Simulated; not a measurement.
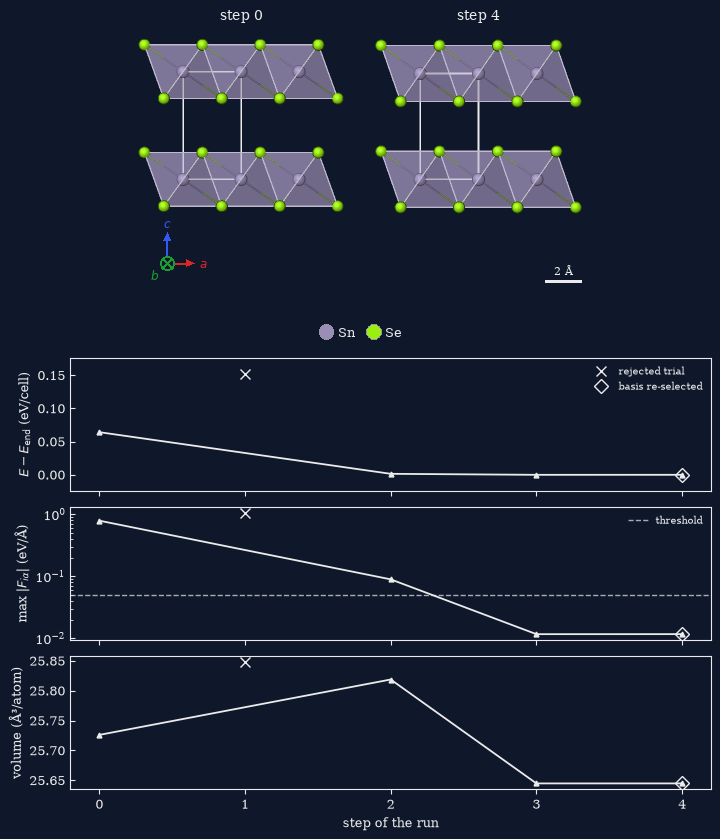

First and last geometry of a relaxation of solid SnSe2 (set up in P-3m1) (coarse preliminary run), with the history of the run. Style: polyhedral. Shown: the cell of the calculation, repeated 2 × 1 × 1 with one cell outlined, along the b axis.

Computed with an electronic-structure code, DFT PBE+D3(BJ), scalar-relativistic, plane waves, PAW. Set-up: plane-wave cutoff 420 eV; k-point mesh 6 × 6 × 4; occupations gaussian; smearing width 0.1 eV; no spin polarisation; cell and atoms relaxed; force threshold 0.05 eV/Å; at most 80 steps.

Did the run converge, and what did it change?

Answer. It converged. After 2 accepted moves (4 points after the start) the energy has fallen by 64.3 meV per cell of the calculation. Largest force component: 0.79 eV/Å at the start, 0.012 eV/Å at the end. The pressure goes from 3.25 to −0.02 GPa. The line search rejected the trial step at point 1 of the run, counted from 0. At 1 point the geometry stayed and the basis and grid were re-selected for the new cell (energy shift of less than 0.05 meV per cell of the calculation at most each time). The largest moves relative to the cell, 0.093 Å, are those of Se atoms. Sn stays in place. Cell: a = b 3.811 → 3.839 Å (+0.7 %), c 6.136 → 6.028 Å (−1.8 %). Volume −0.3 %. Some distances before and after: Se–Sn 2.679 → 2.730 Å. The space group stays P-3m1 (No. 164). Cost: 4.3 s on 2 threads of Intel(R) Xeon(R) 6975P-C (Granite Rapids), with other jobs on the host, peak memory 0.45 GiB.
